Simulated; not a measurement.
# MnS2: what the fields show

Input

```
crystal:
  lattice:
    - [6.097, 0.0, 0.0]
    - [0.0, 6.097, 0.0]
    - [0.0, 0.0, 6.097]
  atoms:
    - { symbol: Mn, position: [0.0, 0.0, 0.0], spin: 1.0 }
    - { symbol: Mn, position: [0.5, 0.0, 0.5], spin: 1.0 }
    - { symbol: Mn, position: [0.5, 0.5, 0.0], spin: 1.0 }
    - { symbol: Mn, position: [0.0, 0.5, 0.5], spin: 1.0 }
    - { symbol: S, position: [0.4012, 0.4012, 0.4012] }
    - { symbol: S, position: [0.0988, 0.5988, 0.9012] }
    - { symbol: S, position: [0.9012, 0.0988, 0.5988] }
    - { symbol: S, position: [0.5988, 0.9012, 0.0988] }
    - { symbol: S, position: [0.5988, 0.5988, 0.5988] }
    - { symbol: S, position: [0.9012, 0.4012, 0.0988] }
    - { symbol: S, position: [0.0988, 0.9012, 0.4012] }
    - { symbol: S, position: [0.4012, 0.0988, 0.9012] }
magnetization:
  spin_polarized: true
scf:
  occupations: { method: gaussian, width: 0.02 }
output:
  forces: true
  stress: true
  populations: true
  write_density: true
  write_potential: true
  elf: true
  volumetric_format: npy
hamiltonian:
  hubbard: { sites: [{ species: Mn, l: d, u_eff: 4.0 }] }
  xc: pbe
kpoints:
  mp_grid: { grid: [6, 6, 6] }
```

Launched as:

```sh
dft run input.yaml --threads 8 --pin off --max-ram 16384MiB --backend cpu --events-out ev --progress --plain --runs-dir out
```

Below, planes, directions and counts refer to the conventional cell (a = 6.10 Å, b = 6.10 Å, c = 6.10 Å, α = 90.00°, β = 90.00°, γ = 90.00°).

Space group Pa-3; computed pressure about 4 GPa in this cell; the SCF solution may not be the lowest one; Hubbard U of 4 eV on Mn d only; the program warned that another magnetic order may lie lower; spin-polarised.

Level of theory: DFT PBE+U, scalar-relativistic, plane waves, PAW.

The density is the valence pseudo-density of a PAW calculation; it isn't the true density close to the nuclei.

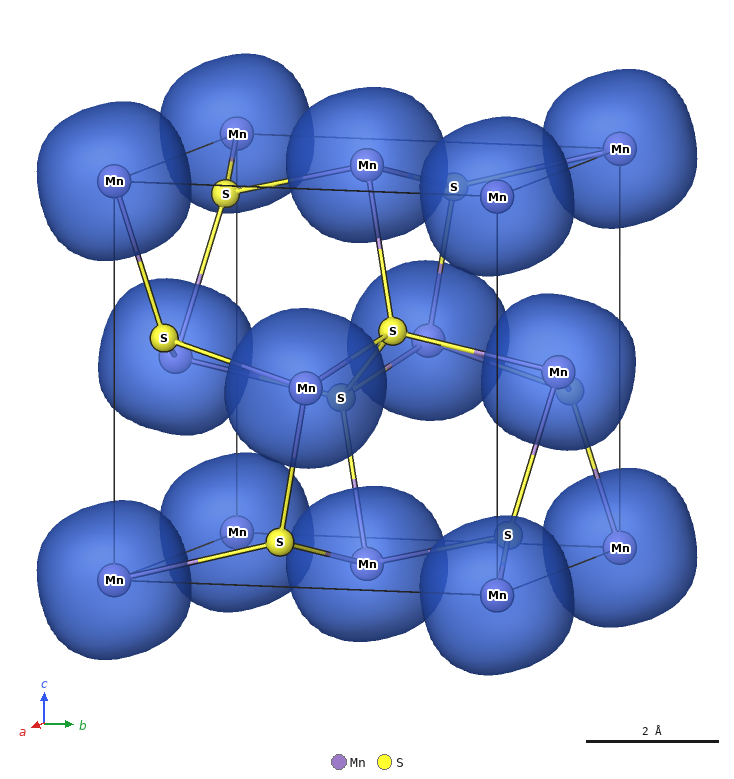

Figure 1. Isosurface of the spin density at +0.06 e/Å³ (blue), seen slightly off an axis. Sticks mark near contacts.

**Where is the spin, and how is it ordered?**

The spin density sits on Mn: +4.5 μB (×4) in one cell of 12 atoms, with smaller moments on S (up to +0.05 μB): parallel moments (a ferromagnetic arrangement) in this solution. The cell of the calculation (12 atoms) carries 20.0 μB of net spin moment.

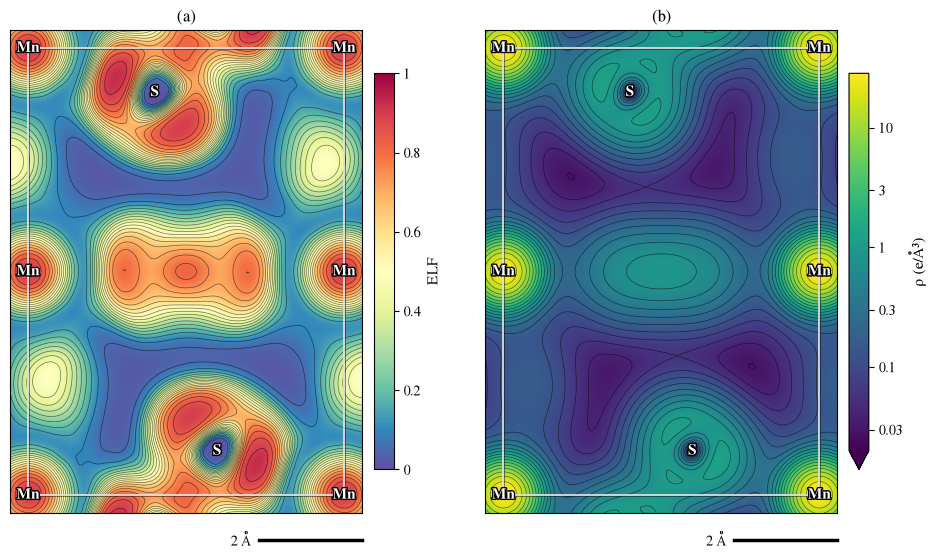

Figure 2. (a) electron localisation function; (b) valence pseudo-density on the (110) plane of the conventional cell.

**What does the map show?**

- The section cuts through Mn and S sites.
- Atoms just off the plane (S, 0.9 Å away) can leave unmarked features too.
- Mn–S (2.59 Å): ρ is about 0.34 e/Å³ halfway; the ELF peaks at about 0.95 in the valence shell of S, 0.8 Å from its nucleus, and is about 0.50 at the midpoint.
- Between the atoms the lowest density in this plane is 0.03 e/Å³.
- The features right at Mn lie inside the PAW spheres, where the map follows smoothed inner orbitals and isn't to be read closely.

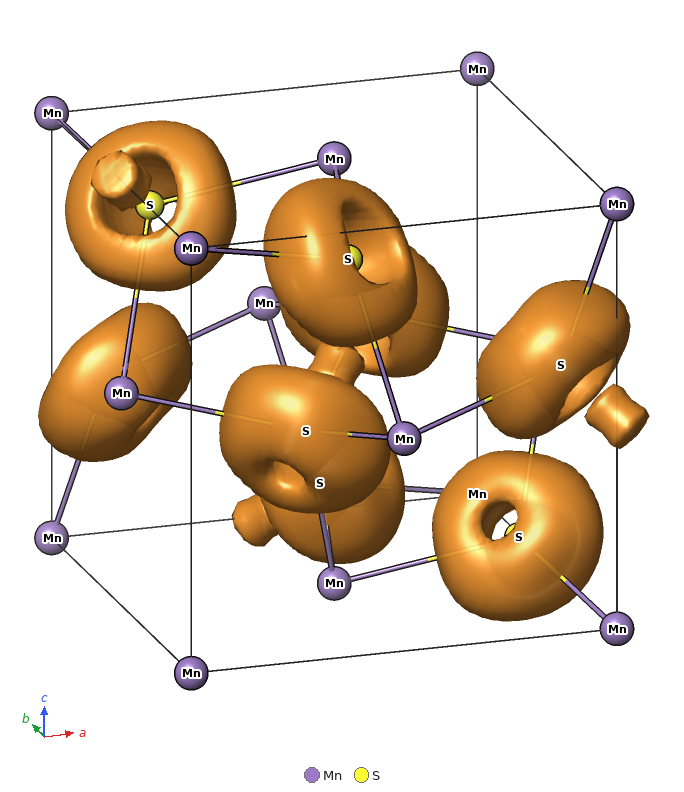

Figure 3. Isosurface of the electron localisation function at 0.75 (orange), seen at an oblique angle. Core shells and regions of very low density are left out. Sticks mark near contacts.

**Describe the localisation domains.**

At this value the surface marks out four regions between bonded S–S atoms (shared pairs) and eight regions wrapped around S (the valence shell of each), counted in one cell of 12 atoms. Any copies at cell faces, edges or corners count once. Profiles from the grid: S–S (2.09 Å): the ELF peaks at about 0.80 between the atoms: a shared electron pair.

Timing: the PBE+U single point behind this (12 atoms in its input) took 12 s (wall time) on 8 threads of Arm Neoverse V2, with a peak memory of 1.5 GiB. The host was shared, and the program was a development build.
